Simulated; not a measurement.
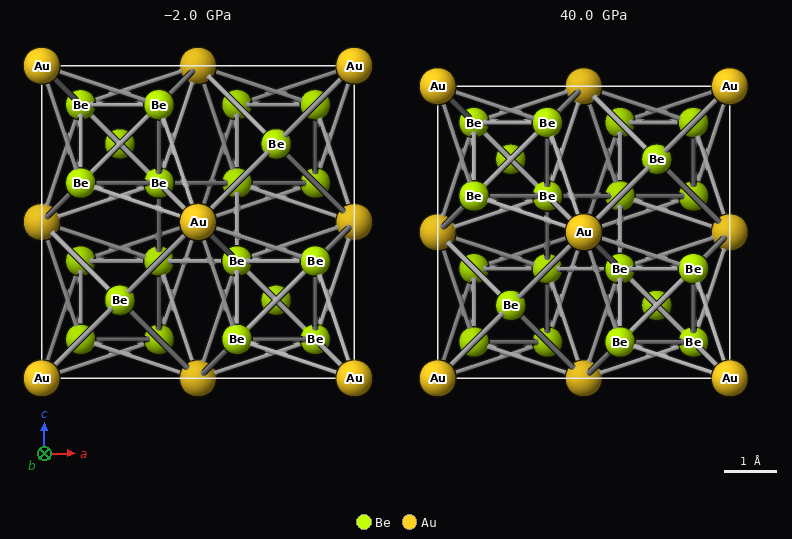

Solid Be5Au (set up in F-43m), relaxed (cell and atoms) at several target pressures. The picture shows the first and the last member. The picture is a ball-and-stick view of the conventional cell (4 times the calculation's cell), seen along the b axis. Lengths and directions refer to the drawn axes.

Computed with an electronic-structure code: DFT PBEsol, scalar-relativistic, plane waves, PAW. Set-up: plane-wave cutoff 420 eV; k-point mesh 10 × 10 × 10 at −2.0 to 20.0, 12 × 12 × 12 at 40.0 GPa; occupations gaussian; smearing width 0.1 eV; no spin polarisation; cell and atoms relaxed; force threshold 0.008 eV/Å.

```tsv
pressure (GPa)	volume (Å³/atom)	a (Å)
−2.0	9.462	6.101
0.0	9.329	6.072
2.0	?	?
5.0	9.030	6.007
10.0	8.777	5.950
20.0	8.353	5.853
40.0	7.719	5.701
```

Q: Estimate the missing row from the others, and compare with the calculation.

A: Murnaghan's form V = V₀(1 + B′P/B₀)^(−1/B′), with V₀ = 9.329 Å³ from the row at zero pressure, fits the other rows with B₀ = 146 GPa and B′ = 3.68 (largest miss 0.003 Å³). At 2.0 GPa it gives 9.329 × (1 + 3.68 × 2.0/146)^(−1/3.68) = 9.205 Å³ per atom. The calculation gives 9.205 Å³/atom (a = 6.045 Å). The estimate is right to the digits shown. From the first member to the last: Au–Be 2.642 → 2.468 Å, Au–Be 2.530 → 2.364 Å, Be–Be 2.153 → 2.005 Å.

The whole series:

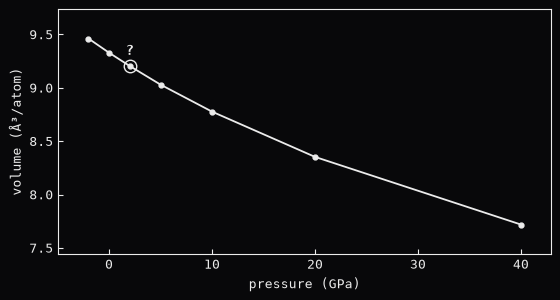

Each member starts from this one structure; whether another phase lies lower wasn't checked.

Cost: 7 of the runs behind this (inputs of 6 atoms) took 11 to 27 s of wall time each (median 20 s), on one thread of Arm Neoverse V1 or Arm Neoverse V2. For example: PBEsol cell relaxation, 20 s. Launch command: `dft run input.yaml --threads 1 --pin off --max-ram 2560MiB --backend cpu --events-out ev --progress --plain --runs-dir out`. The hosts were shared with other jobs. The program was a development build.
